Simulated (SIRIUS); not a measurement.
# TiAu: 7 runs along one coordinate

System: TiAu (Pm-3m, 2 atoms in the cell).
Method: Kohn-Sham DFT of a periodic cell, PBEsol, dojo-sr-pbesol-0.4.1-standard, no spin polarisation (SIRIUS 7.10.0).

The 7 runs differ only in the geometry, by an even scaling of the cell at fixed fractional positions. The structure derives from an entry of the Crystallography Open Database.

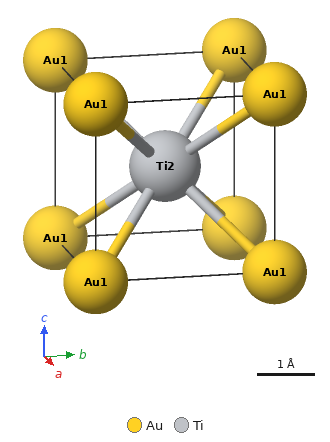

Figure 1. The structure of run 4 (ball-and-stick view of the cell of the calculation, seen slightly off an axis; atoms are numbered from 1 in the order of the input). An atom can appear more than once, as a periodic image.

### Input of run 4
```
{
  "control": {
    "processing_unit": "cpu",
    "verbosity": 2,
    "num_bands_to_print": 24,
    "print_forces": true,
    "print_stress": true
  },
  "parameters": {
    "electronic_structure_method": "pseudopotential",
    "xc_functionals": ["XC_GGA_X_PBE_SOL", "XC_GGA_C_PBE_SOL"],
    "gk_cutoff": 9.2,
    "pw_cutoff": 18.4,
    "ngridk": [8, 8, 8],
    "shiftk": [0, 0, 0],
    "smearing": "fermi_dirac",
    "smearing_width": 0.0018374661,
    "num_bands": 24,
    "num_mag_dims": 0,
    "num_dft_iter": 100,
    "energy_tol": 1e-08,
    "density_tol": 1e-06
  },
  "iterative_solver": {
    "type": "davidson",
    "min_tolerance": 1e-09,
    "tolerance_scale": [0.1, 0.25]
  },
  "mixer": {
    "type": "anderson",
    "beta": 0.7,
    "max_history": 8
  },
  "settings": {
    "tol_ne": 1e-10,
    "pseudo_grid_cutoff": 6.5
  },
  "unit_cell": {
    "lattice_vectors": [
      [1.0, 0.0, 0.0],
      [0.0, 1.0, 0.0],
      [0.0, 0.0, 1.0]
    ],
    "lattice_vectors_scale": 6.1491688095,
    "atom_coordinate_units": "lattice",
    "atom_types": ["Au", "Ti"],
    "atom_files": {
      "Au": "Au.json",
      "Ti": "Ti.json"
    },
    "atoms": {
      "Au": [
        [0.0, 0.0, 0.0]
      ],
      "Ti": [
        [0.5, 0.5, 0.5]
      ]
    }
  }
}
```

Command:
```bash
upf_to_json Au.upf
upf_to_json Ti.upf
OMP_NUM_THREADS=1 sirius.scf --input=sirius.json --output=out.json --task=0
```

Run 5 has the same physical settings and fractional positions; its lattice vectors (Å) are:
```
   3.275550    0.000000    0.000000
   0.000000    3.275550    0.000000
   0.000000    0.000000    3.275550
```

### Results, with one run withheld

| run | volume per atom (Å³) | free energy per atom, from the lowest run given (meV) | pressure (GPa) |
| --- | --- | --- | --- |
| 1 | 16.194 | 5.96 | 4.61 |
| 2 | 16.538 | 0.00 | 0.97 |
| 3 | 16.883 | 1.41 | −2.26 |
| 4 | 17.228 | 9.38 | −5.12 |
| 5 | 17.572 | ? | ? |
| 6 | 17.917 | 42.09 | −9.92 |
| 7 | 18.261 | 65.59 | −11.92 |

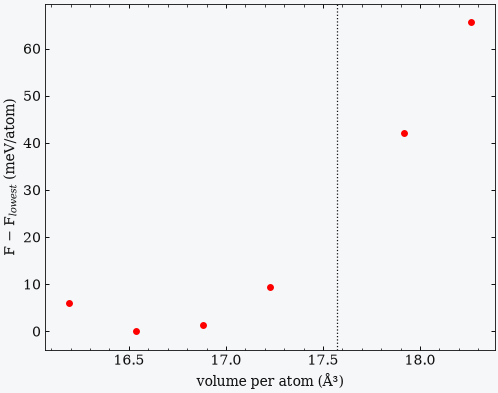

Figure 2. Free energy per atom of the runs given; the dotted line marks run 5.

Estimate the energy of run 5 from the others.

A cubic polynomial in V^(−2/3) (the Birch–Murnaghan form), fitted to the 6 runs given, misses them by under 0.01 meV per atom. With x = V^(−2/3) − 0.15040 Å⁻², it reads F = 6.8908 − 4743.5 x + 7.7553e+05 x² + 1.8345e+06 x³ (meV per atom). At run 5 it gives 23.13 meV per atom, and the run itself gives 23.16. The slope of the fit gives a pressure −dF/dV of −7.65 GPa there, and the run prints −7.67 GPa. The fit has its minimum at 16.640 Å³ per atom, where V d²F/dV² gives 160 GPa: the bulk modulus at this level, since symmetry fixes the shape and the positions.

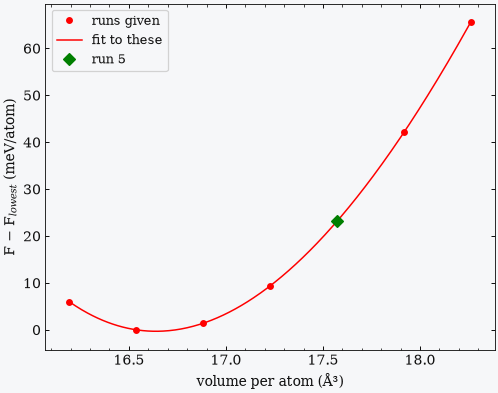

Figure 3. The fit and the withheld run.

### Some lines of the output (run 5)
```
[...]
[find] Free energy (E-TS)             :    -206.74688846 (Ha),    -413.49377691 (Ry)
[find] Efermi                         :       0.61881408
[find] Total energy                   :    -206.74563629 (Ha),    -413.49127259 (Ry)
[find] Free energy (E-TS)             :    -206.74688860 (Ha),    -413.49377721 (Ry)
[find] Efermi                         :       0.61879133
[find] Total energy                   :    -206.74563643 (Ha),    -413.49127286 (Ry)
[find] Free energy (E-TS)             :    -206.74688863 (Ha),    -413.49377725 (Ry)
[find] Efermi                         :       0.61880565
[find] Total energy                   :    -206.74563646 (Ha),    -413.49127291 (Ry)
[find] Efermi                         :       0.61880851
[find] Total energy                   :    -206.74563645 (Ha),    -413.49127290 (Ry)
[find] Free energy (E-TS)             :    -206.74688863 (Ha),    -413.49377726 (Ry)
[find] Efermi                         :       0.61880748
[find] Efermi                         :       0.61880733
```

Notes: Spin–orbit coupling is left out, which matters for Au.

Cost: 7 timed runs behind this (PBEsol single point; inputs of 2 atoms) needed 51 to 55 s of wall time each (median 54 s), on one thread of Arm Neoverse V2. The hosts were shared, so the times are rough.
